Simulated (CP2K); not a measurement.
# W: 6 runs along one coordinate

System: W (Im-3m, 1 atom in the cell).
Method: Kohn-Sham DFT of a periodic cell, r2SCAN, GTH-SCAN with UZH-TZVP basis, no spin polarisation (CP2K 2026.2).

The 6 runs differ only in the geometry, by an even scaling of the cell at fixed fractional positions. The structure derives from an entry of the Crystallography Open Database.

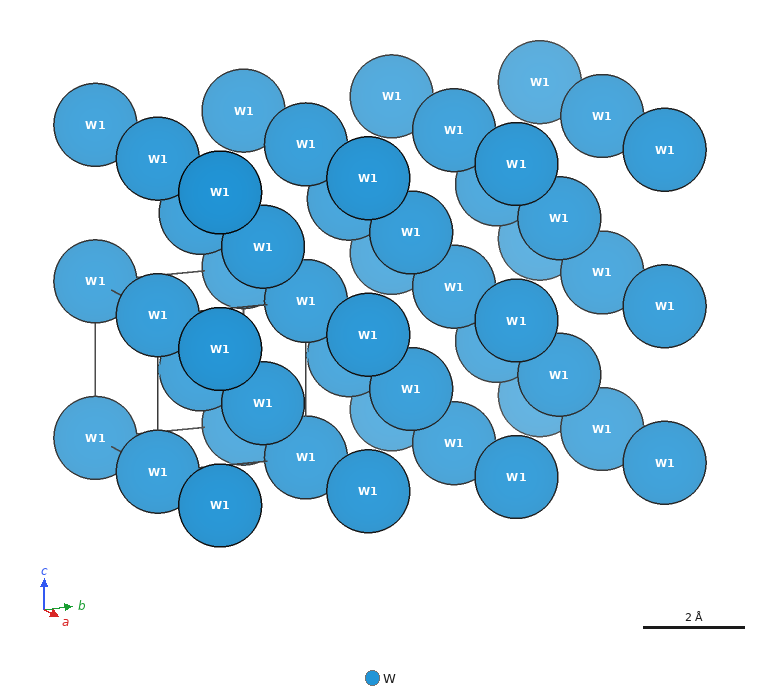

Figure 1. The structure of run 4 (spheres-only view of the cell 2 times as large as that of the calculation, set on its symmetry axes, repeated 2 × 3 × 2, seen slightly off an axis; atoms are numbered from 1 in the order of the input). An atom can appear more than once, as a periodic image.

**Input of run 4**
```
&GLOBAL
  PROJECT w_eos
  RUN_TYPE ENERGY_FORCE
  PRINT_LEVEL LOW
&END GLOBAL
&FORCE_EVAL
  METHOD QS
  STRESS_TENSOR ANALYTICAL
  &DFT
    BASIS_SET_FILE_NAME BASIS_MOLOPT_UZH
    POTENTIAL_FILE_NAME POTENTIAL_UZH
    WFN_RESTART_FILE_NAME previous-RESTART.kp
    &MGRID
      CUTOFF 675
      REL_CUTOFF 60
      NGRIDS 4
    &END MGRID
    &QS
      METHOD GPW
      EPS_DEFAULT 1.0E-9
    &END QS
    &KPOINTS
      SCHEME MONKHORST-PACK 12 12 12
      GAMMA_CENTERED T
      SYMMETRY T
      SYMMETRY_BACKEND SPGLIB
    &END KPOINTS
    &SCF
      SCF_GUESS RESTART
      EPS_SCF 1.0E-6
      MAX_SCF 100
      ADDED_MOS 11
      CHOLESKY OFF
      EPS_EIGVAL 1.0E-7
      &DIAGONALIZATION ON
        ALGORITHM STANDARD
      &END DIAGONALIZATION
      &MIXING ON
        METHOD BROYDEN_MIXING
        ALPHA 0.4
        BETA 1.5
        NBUFFER 8
      &END MIXING
      &SMEAR ON
        METHOD FERMI_DIRAC
        ELECTRONIC_TEMPERATURE [K] 580.226
      &END SMEAR
    &END SCF
    &XC
      &XC_FUNCTIONAL
        &MGGA_X_R2SCAN
        &END MGGA_X_R2SCAN
        &MGGA_C_R2SCAN
        &END MGGA_C_R2SCAN
      &END XC_FUNCTIONAL
    &END XC
    &PRINT
      &KPOINTS ON
      &END KPOINTS
      &MULLIKEN ON
      &END MULLIKEN
      &MO ON
        ENERGIES T
        OCCUPATION_NUMBERS T
        &EACH
          QS_SCF 0
        &END EACH
        ADD_LAST NUMERIC
      &END MO
    &END PRINT
  &END DFT
  &SUBSYS
    &CELL
      A 2.7588528080 0.0000000000 0.0000000000
      B -0.9196176027 2.6010713718 0.0000000000
      C -0.9196176027 -1.3005356858 2.2525938851
      PERIODIC XYZ
    &END CELL
    &COORD
      SCALED
      W   0.0000000000 0.0000000000 0.0000000000
    &END COORD
    &KIND W
      BASIS_SET TZVP-MOLOPT-SCAN-GTH-q14
      POTENTIAL GTH-SCAN-q14
    &END KIND
    &PRINT
      &ATOMIC_COORDINATES ON
      &END ATOMIC_COORDINATES
      &CELL ON
      &END CELL
    &END PRINT
  &END SUBSYS
  &PRINT
    &FORCES ON
    &END FORCES
    &STRESS_TENSOR ON
    &END STRESS_TENSOR
  &END PRINT
&END FORCE_EVAL
```

Command:
```bash
OMP_NUM_THREADS=1 cp2k.psmp -i w_eos.inp -o w_eos.out
```

Lattice vectors (Å) and fractional positions of run 4:
```
   2.758853    0.000000    0.000000
  -0.919618    2.601071    0.000000
  -0.919618   -1.300536    2.252594
W   0.000000  0.000000  0.000000
```

Run 5 differs from it as follows:
```diff
-      A 2.7588528080 0.0000000000 0.0000000000
-      B -0.9196176027 2.6010713718 0.0000000000
-      C -0.9196176027 -1.3005356858 2.2525938851
+      A 2.7767679386 0.0000000000 0.0000000000
+      B -0.9255893129 2.6179619189 0.0000000000
+      C -0.9255893129 -1.3089809594 2.2672215280
```

**Results, with one run withheld**

| run | volume per atom (Å³) | free energy per atom, from the lowest run given (meV) | pressure (GPa) |
| --- | --- | --- | --- |
| 1 | 14.897 | 36.42 | 16.76 |
| 2 | 15.214 | 10.98 | 9.08 |
| 3 | 15.531 | 0.00 | 2.15 |
| 4 | 16.165 | 15.87 | −9.78 |
| 5 | 16.482 | ? | ? |
| 6 | 16.798 | 74.55 | −19.57 |

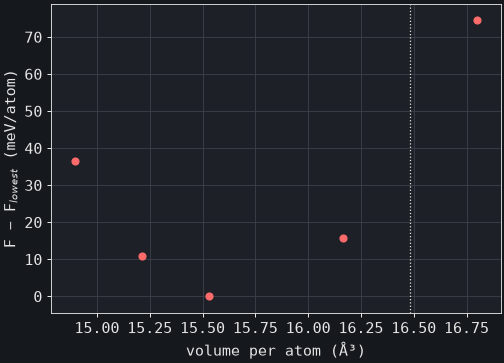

Figure 2. Free energy per atom of the runs given; the dotted line marks run 5.

Fit the runs given and predict run 5.

A cubic polynomial in V^(−2/3) (the Birch–Murnaghan form), fitted to the 5 runs given, misses them by at most 0.01 meV per atom. With x = V^(−2/3) − 0.15951 Å⁻², it reads F = −0.49195 − 1110.4 x + 1.3502e+06 x² − 4.2002e+05 x³ (meV per atom). At run 5 it gives 40.43 meV per atom, and the run itself gives 40.37. The slope of the fit gives a pressure −dF/dV of −14.94 GPa there, and the run prints −14.91 GPa. The fit has its minimum at 15.637 Å³ per atom, where V d²F/dV² gives 314 GPa: the bulk modulus at this level, since symmetry fixes the shape and the positions.

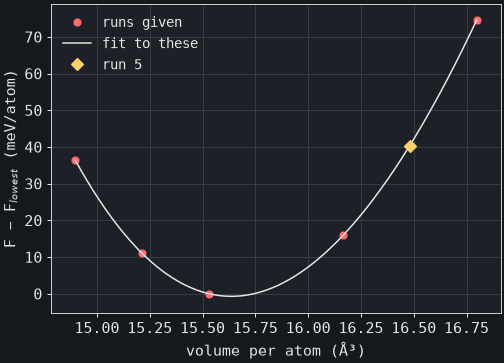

Figure 3. The fit and the withheld run.

**Some lines of the output (run 5)**
```
[...]
 CELL| Volume [angstrom^3]:                                            16.481505
 CELL_REF| Volume [angstrom^3]:                                        16.481505
                        Smear method:                                FERMI_DIRAC
  Step     Update method      Time    Convergence         Total energy    Change
  Fermi energy:                                                 0.54899831709359
  Total energy:                                               -67.97941987706291
  Total energy (extrapolated to T->0):                        -67.97933367019976
 MO| E(Fermi):            0.548998 a.u.         14.939004 eV
 MO| Band gap:            0.168980 a.u.          4.598181 eV
 MO| Band gap:            0.137052 a.u.          3.729366 eV
 MO| Band gap:            0.179772 a.u.          4.891832 eV
 MO| Band gap:            0.157439 a.u.          4.284136 eV
 MO| Band gap:            0.190713 a.u.          5.189571 eV
 MO| Band gap:            0.207844 a.u.          5.655723 eV
```

Notes: Spin–orbit coupling is left out, which matters for W.

Timing: 6 timed runs behind this (r2SCAN single point) took 2.6 to 3.1 min of wall time each (median 2.8 min), on one thread of Arm Neoverse V2. The hosts were shared with other jobs, which can slow a run.
